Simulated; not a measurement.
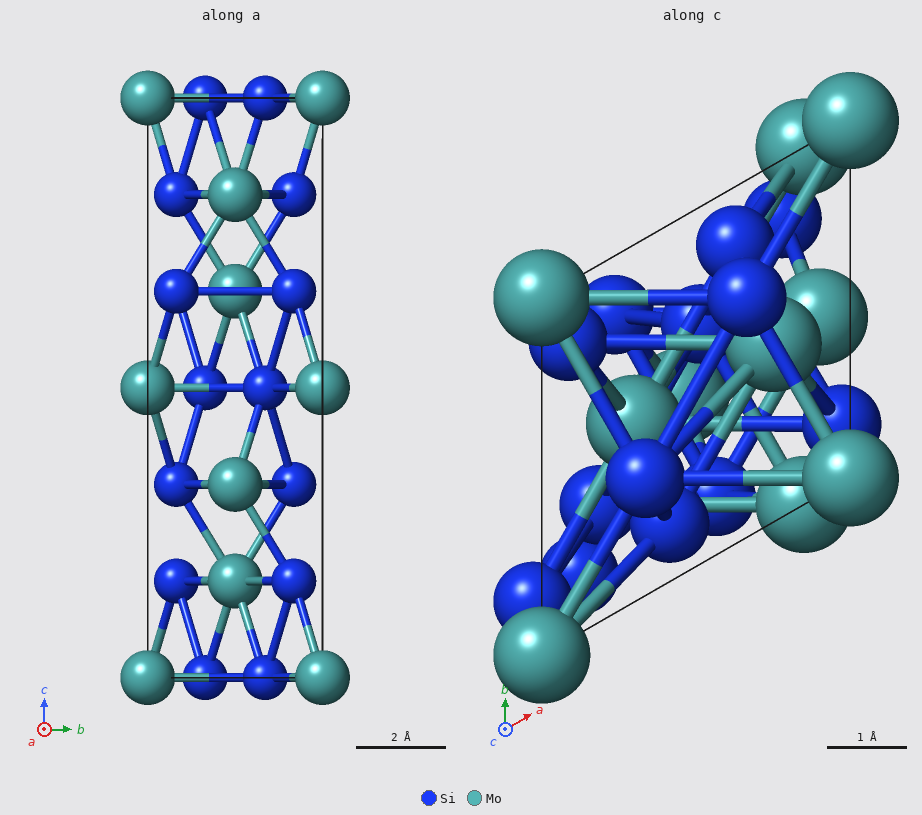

Shown here is a ball-and-stick view of the crystal, taken along the a axis and along the c axis. The wireframe shows the unit cell.

Si2Mo, a = 4.57 Å, b = 4.57 Å, c = 13.20 Å, α = 87.02°, β = 84.03°, γ = 60.00°.

Method used: unnamed code, DFT PBEsol, scalar-relativistic, plane waves, PAW. It ran with a 420 eV plane-wave basis, a 10×10×3 sampling of the Brillouin zone, Gaussian smearing of 0.15 eV, no spin polarisation.

**What does the calculation say: metal or gapped?**

No gap: in this calculation bands cross the Fermi level.

**What is the computed pressure?**

The computed pressure is 3.6 GPa (compressed: it would expand). The stress isn't hydrostatic: its largest component is 9.5 GPa in size.

The structure was taken from a structure listed in the Materials Project. The cell was then strained or its atoms displaced on purpose. It was the input of a calculation with the program.

At this level of theory the run's own cell isn't at rest (forces up to 3.8 eV/Å), so its distances can differ from those at equilibrium, the more so the softer the solid.

Cost: the PBEsol single point behind this (18 atoms in its input) took 2.5 min of wall time on 2 threads of Arm Neoverse V1, with a peak memory of 2 GiB. The command was `dft run input.yaml --threads 2 --pin off --max-ram 5120MiB --backend cpu --events-out ev --progress --plain --runs-dir out`. The host was shared with other jobs. The program was a development build.
